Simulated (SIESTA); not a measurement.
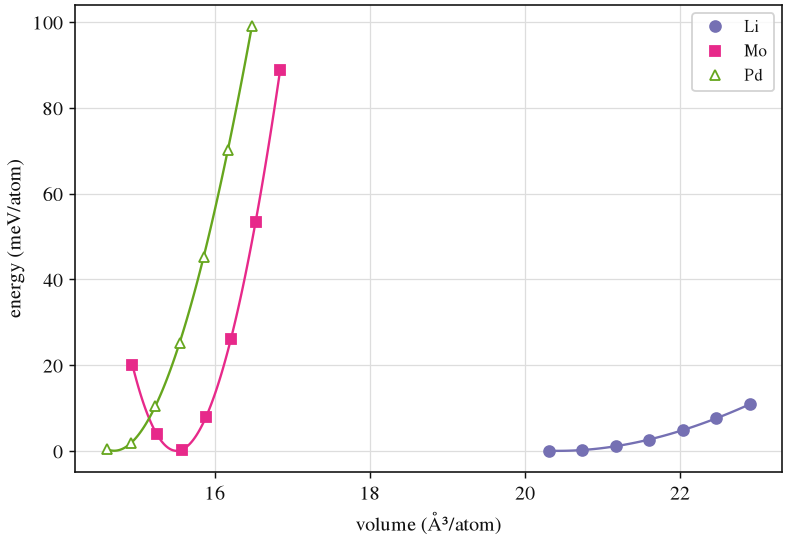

The plot gives the computed energy against volume, with one curve for each element, for Li, Mo and Pd (all in space group Im-3m (No. 229)).

Calculation (SIESTA 5.4.2): DFT in numerical atomic orbitals with pseudopotentials, no spin polarisation; energies at scaled volumes of the given cell, shape and fractions fixed, counted from the fit's minimum, third-order Birch-Murnaghan fit. Level: PBEsol.

```
       setting                                                                     value
   occupations                                                               Fermi–Dirac
smearing width                                                                   0.05 eV
    potentials  PseudoDojo 0.4 standard, converted to PSML, two zetas on semicore shells
```

Settings that differ: Li: k mesh 11×11×11; Mo: k mesh 12×12×12; Pd: k mesh 12×12×12.

> Order the curves by fitted equilibrium volume, smallest first.

Pd 14.704, Mo 15.510, Li 20.437 Å³/atom.

> Order the curves by fitted bulk modulus, smallest first.

Li 13.6, Pd 186.8, Mo 285.8 GPa.

Note: mulliken charges mean little with such far-reaching orbitals.

Run times: 3 timed runs behind this (PBEsol equation of state) needed 83 s to 6.2 min of wall time each, on one thread of various Arm Neoverse and Intel Xeon processors. The hosts were shared with other jobs.
